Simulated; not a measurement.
# AlN: single-point calculation (part 2 of 2)

AlN (slab, 48 atoms in the cell); DFT PBE+D3(BJ), scalar-relativistic, plane waves, PAW, no spin polarisation; cutoff 420 eV, 3×2×1 k-mesh, Gaussian smearing of 0.05 eV. The structure derives from an entry of the Crystallography Open Database. It belongs to a series of runs on one base structure; here: the slab at its places in the relaxed adsorbed structure.

Output, continued
```
  k-point 0: bands = ["-16.6423", "-16.0386", "-15.9885", "-15.8163", "-15.2533", "-15.1845", "-15.1140", "-15.0900", "-15.0799", "-15.0740", "-14.8342", "-14.4995", "-14.4389", "-14.3488", "-14.2754", "-14.2157", "-14.0706", "-13.7051", "-13.6056", "-13.5950", "-13.2401", "-13.0711", "-12.9749", "-12.9071", "-7.3466", "-7.2933", "-7.0252", "-6.9452", "-6.9061", "-6.9002", "-6.7351", "-6.6887", "-6.6867", "-6.6612", "-6.4253", "-6.4166", "-6.0630", "-5.9872", "-5.9519", "-5.4884", "-5.4465", "-5.3093", "-5.3008", "-5.2286", "-5.1236", "-5.0878", "-4.7776", "-4.7429", "-4.7045", "-4.5918", "-4.5776", "-4.5647", "-4.3564", "-4.3075", "-3.7412", "-3.6480", "-3.6153", "-3.5255", "-3.4902", "-3.4730", "-3.4308", "-3.3383", "-3.3145", "-3.2381", "-3.1716", "-3.1449", "-3.1385", "-2.9383", "-2.9229", "-2.8897", "-2.8530", "-2.7516", "-2.7226", "-2.6952", "-2.6787", "-2.6644", "-2.6116", "-2.5561", "-2.5433", "-2.4703", "-2.3555", "-2.2698", "-2.1482", "-1.8868", "-1.8460", "-1.6713", "-1.6426", "-1.4745", "-1.3896", "-1.3735", "-1.2846", "-1.2086", "-1.1909", "-1.0908", "-1.0191", "-0.9753", "0.4000", "0.7974", "0.9825", "1.0232", "1.9718", "1.9774", "2.3193", "2.4194", "3.6043", "3.7676", "3.7798", "3.9557", "4.0180", "4.0303", "4.0713", "4.2435", "4.3137", "4.3293", "4.4541", "4.4915", "4.5304", "4.5811", "4.5857", "4.5985", "4.6052", "4.6348", "4.8343", "4.9026", "5.0482", "5.0637", "5.1416", "5.3345", "5.3776", "5.5453", "5.5829", "5.6301", "5.6446", "5.6923", "5.7025", "5.9190", "6.0184", "6.0382", "6.3699", "6.4188", "6.6469", "6.6934", "6.6951", "6.7341"]
  k-point 1: bands = ["-16.4546", "-16.4131", "-15.8791", "-15.8527", "-15.1955", "-15.1525", "-15.0861", "-15.0677", "-14.9917", "-14.9842", "-14.8000", "-14.7625", "-14.3679", "-14.3544", "-14.2841", "-14.2646", "-14.0065", "-13.7828", "-13.6147", "-13.4074", "-13.4022", "-13.0792", "-12.9436", "-12.9396", "-7.1485", "-7.1286", "-6.9705", "-6.9296", "-6.9276", "-6.9111", "-6.6236", "-6.5900", "-6.5642", "-6.5253", "-6.5191", "-6.5056", "-6.1269", "-6.1175", "-6.0642", "-5.9363", "-5.9089", "-5.8327", "-5.6083", "-5.5967", "-4.5501", "-4.5397", "-4.5341", "-4.5267", "-4.4336", "-4.4071", "-4.2209", "-4.2000", "-4.1742", "-4.1400", "-4.1155", "-4.0459", "-3.9902", "-3.9730", "-3.6340", "-3.5988", "-3.2957", "-3.2570", "-3.2328", "-3.1620", "-3.1397", "-3.0668", "-2.9442", "-2.9058", "-2.8855", "-2.8486", "-2.7968", "-2.7776", "-2.7194", "-2.6823", "-2.6322", "-2.6204", "-2.6197", "-2.6093", "-2.4380", "-2.3710", "-2.3374", "-2.2870", "-2.2834", "-2.2409", "-1.8725", "-1.7390", "-1.6091", "-1.5226", "-1.4070", "-1.3415", "-1.3185", "-1.1299", "-1.1141", "-1.1080", "-1.0984", "-1.0924", "0.7773", "0.7807", "1.0475", "1.0618", "1.8042", "1.8117", "2.2070", "2.2685", "3.7130", "3.7417", "3.9454", "3.9538", "4.0210", "4.0407", "4.1264", "4.1324", "4.1397", "4.2023", "4.2026", "4.2166", "4.3562", "4.3863", "4.6259", "4.7036", "4.7120", "4.7377", "4.7946", "4.8222", "5.0602", "5.1000", "5.2677", "5.2875", "5.3015", "5.3119", "5.4976", "5.5509", "5.7678", "5.8273", "6.1340", "6.1751", "6.2800", "6.4512", "6.5355", "6.5487", "6.5938", "6.6310", "6.8099", "6.8281"]
  k-point 2: bands = ["-16.3990", "-15.8431", "-15.7910", "-15.7635", "-15.6156", "-15.3734", "-15.3176", "-15.1382", "-15.0241", "-14.9415", "-14.9079", "-14.6785", "-14.5500", "-14.5410", "-14.3234", "-14.1444", "-13.9499", "-13.6888", "-13.6461", "-13.4388", "-13.1720", "-13.1151", "-13.0959", "-13.0242", "-7.0338", "-6.7387", "-6.5796", "-6.5703", "-6.5254", "-6.5081", "-6.4933", "-6.4384", "-6.3286", "-6.1978", "-6.1448", "-6.1192", "-5.8941", "-5.7327", "-5.7158", "-5.5984", "-5.5685", "-5.5028", "-5.4258", "-5.3830", "-5.1062", "-5.0613", "-4.9674", "-4.9496", "-4.8876", "-4.7522", "-4.6994", "-4.6904", "-4.5252", "-4.2661", "-4.2390", "-4.2015", "-4.1905", "-4.1128", "-4.0559", "-3.7699", "-3.5215", "-3.5039", "-3.4631", "-3.4175", "-3.3923", "-3.2684", "-3.0775", "-3.0272", "-2.9750", "-2.8787", "-2.8473", "-2.8141", "-2.7651", "-2.7242", "-2.6850", "-2.6051", "-2.5758", "-2.5439", "-2.4403", "-2.4153", "-2.3706", "-2.3406", "-2.2776", "-2.2403", "-2.1643", "-1.9482", "-1.9103", "-1.8209", "-1.5952", "-1.5000", "-1.4071", "-1.2434", "-1.1725", "-1.1395", "-1.0656", "-1.0081", "0.9196", "1.0237", "1.1645", "1.1665", "1.5532", "1.5767", "2.1188", "2.1810", "3.8687", "4.1033", "4.1225", "4.2313", "4.2979", "4.4030", "4.6378", "4.7207", "4.7372", "4.7594", "4.7947", "4.8129", "4.8475", "4.9130", "4.9416", "5.1088", "5.2642", "5.3462", "5.3881", "5.4523", "5.4603", "5.5349", "5.5690", "5.6060", "5.6548", "5.6647", "5.6873", "5.8320", "5.9314", "5.9763", "5.9876", "6.0213", "6.1936", "6.3584", "6.3698", "6.4114", "6.4637", "6.4877", "6.6704", "6.8165"]
  k-point 3: bands = ["-16.2220", "-16.1813", "-15.6891", "-15.6645", "-15.6275", "-15.5945", "-15.2383", "-15.2240", "-14.9287", "-14.9107", "-14.6465", "-14.6138", "-14.5804", "-14.5646", "-14.3455", "-14.3267", "-13.9025", "-13.7040", "-13.6874", "-13.3001", "-13.2926", "-13.1314", "-13.0634", "-13.0588", "-6.7435", "-6.7381", "-6.5942", "-6.5786", "-6.5708", "-6.5218", "-6.4045", "-6.3644", "-6.2514", "-6.2414", "-6.0726", "-6.0648", "-6.0518", "-6.0360", "-5.9339", "-5.8817", "-5.8132", "-5.7851", "-5.3065", "-5.2419", "-5.0955", "-5.0885", "-4.9389", "-4.8858", "-4.4502", "-4.4047", "-4.3736", "-4.3415", "-4.3259", "-4.3167", "-4.2961", "-4.2737", "-4.0389", "-4.0003", "-3.8589", "-3.8222", "-3.7076", "-3.7003", "-3.5553", "-3.5397", "-3.4926", "-3.4560", "-3.4336", "-3.3628", "-3.2394", "-3.2079", "-2.9476", "-2.7822", "-2.7120", "-2.6465", "-2.6007", "-2.5717", "-2.4596", "-2.4486", "-2.3622", "-2.3104", "-2.2669", "-2.2506", "-2.2401", "-2.2081", "-2.1557", "-2.0251", "-1.8050", "-1.7896", "-1.5866", "-1.4731", "-1.4239", "-1.1959", "-1.1680", "-1.1200", "-1.1091", "-1.0724", "1.0337", "1.0367", "1.1644", "1.1739", "1.4834", "1.4872", "2.0876", "2.1091", "4.0069", "4.0586", "4.3710", "4.3897", "4.4810", "4.5059", "4.5537", "4.5617", "4.6631", "4.6950", "4.7950", "4.8165", "4.9716", "5.0072", "5.0198", "5.0814", "5.0947", "5.1284", "5.1483", "5.1969", "5.4989", "5.5052", "5.6676", "5.6984", "5.7952", "5.8127", "5.8847", "5.9243", "5.9313", "5.9819", "5.9865", "6.0170", "6.1018", "6.1285", "6.2585", "6.2865", "6.4431", "6.4869", "6.6994", "6.7250"]
```

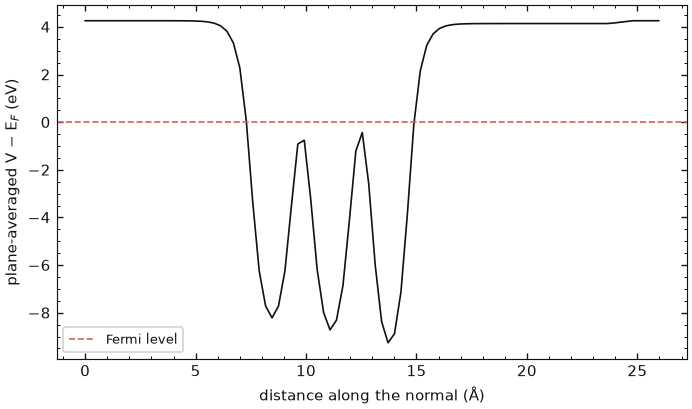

Fig. 1: Plane average of the electrostatic potential energy of an electron across the cell, from the Fermi level. The vacuum level lies 4.14 eV above the Fermi level on the upper side and 4.26 eV on the lower.

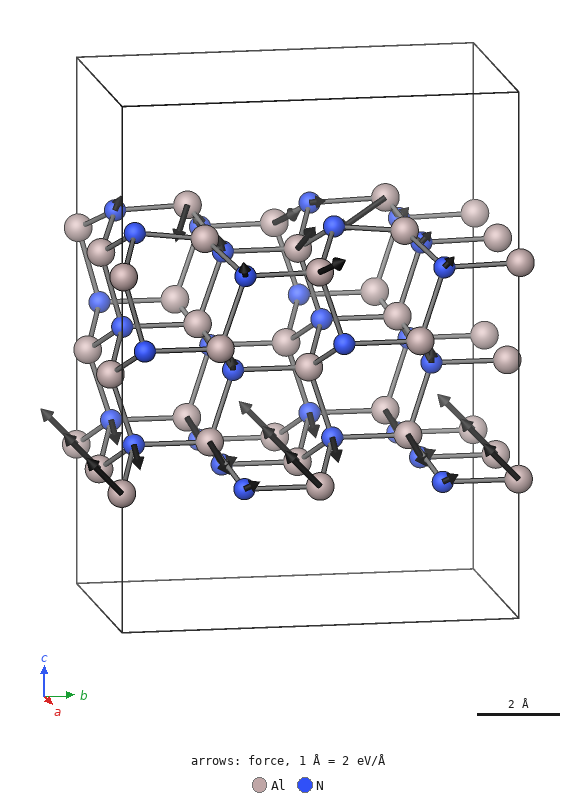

Fig. 2: Forces on the atoms as black arrows (ball-and-stick view of the cell of the calculation, with the vacuum cut short, seen slightly off an axis); the smallest are left out. The largest act on Al42 (2.92 eV/Å); Al1, Al2, Al3, Al4 (2.61 eV/Å); Al9, Al11 (1.98 eV/Å); Al41 (1.97 eV/Å), among others. Atoms are counted from 1 in the order of the input and aren't labelled in the picture. The geometry is not a stationary point of this energy.

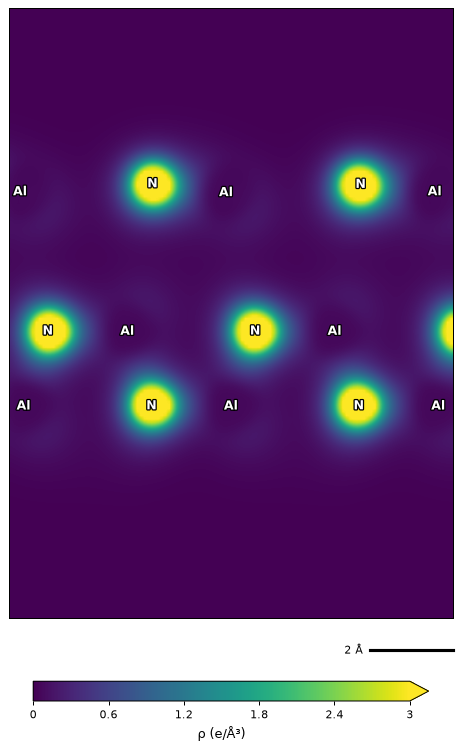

Fig. 3: Valence electron density on the (100) plane of the calculation cell, a cut from vacuum to vacuum. Al–N (1.77 Å): ρ at the midpoint is about 0.83 e/Å³. Al–N (1.89 Å): the density is about 0.67 e/Å³ at the midpoint. Al–N (1.90 Å): ρ at the midpoint is about 0.67 e/Å³. The density dies away to nearly zero in the vacuum. The plotted fields are those of the smooth pseudo-waves, so they aren't physical inside the PAW spheres.

Results in brief

```tsv
quantity	value
outcome	converged
electrons treated	192
free energy	−22172.1605 eV
vacuum level above the Fermi level, top face	4.14 eV
vacuum level above the Fermi level, bottom face	4.26 eV
Fermi energy	−0.288 eV
gap on the k-point mesh	1.38 eV
vacuum level above the Fermi level (upper face)	4.14 eV
largest force (length of the vector)	2.922 eV/Å
wall time	56 s (CPU time 2.9 min)
peak memory	3.5 GiB
```

Hardware used: 4 threads of Arm Neoverse V2. The host was shared with other jobs. The program was a development build.
